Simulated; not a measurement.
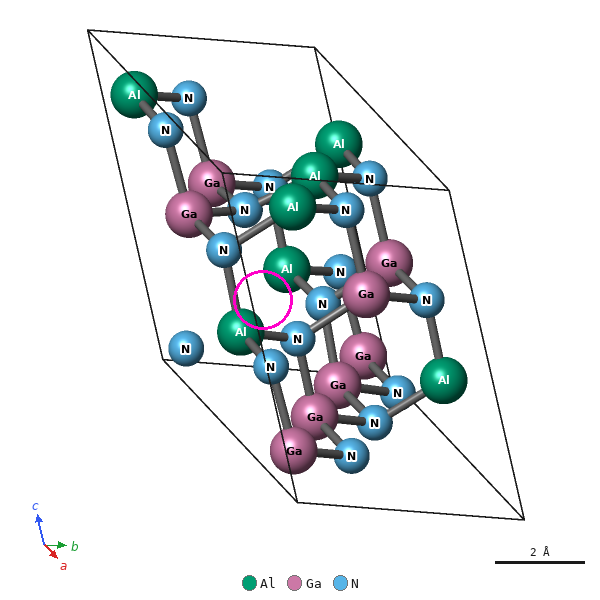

The crystal in a ball-and-stick representation, seen from a general direction. The lines enclose the supercell; boundary atoms appear with their images. The host is AlGaN$_{2}$, in a cell of 32 sites, and the cell carries a charge of -3. A ring marks the defect's site.

Which defect is modelled here, and what are its neighbours?

Answer. An aluminium vacancy. Around the empty site lie four N at about 2.1 Å.

The calculation used DFT PBE, scalar-relativistic, plane waves, PAW, with a basis cut at 420 eV, Brillouin-zone sampling on a 2×2×2 mesh, Gaussian smearing of 0.01 eV, collinear spins.

Does the defect leave unpaired spin?

Answer. No net moment in this solution.

The atoms were relaxed in the host's cell with DFT PBE, scalar-relativistic, plane waves, PAW.

Run time: the PBE relaxation behind this (31 atoms in its input) needed 2.1 min of wall time on 4 threads of Intel Xeon at 2.5 GHz (Skylake/Cascade Lake), with a peak memory of 1.3 GiB. The machine was shared, and the program was a development build.
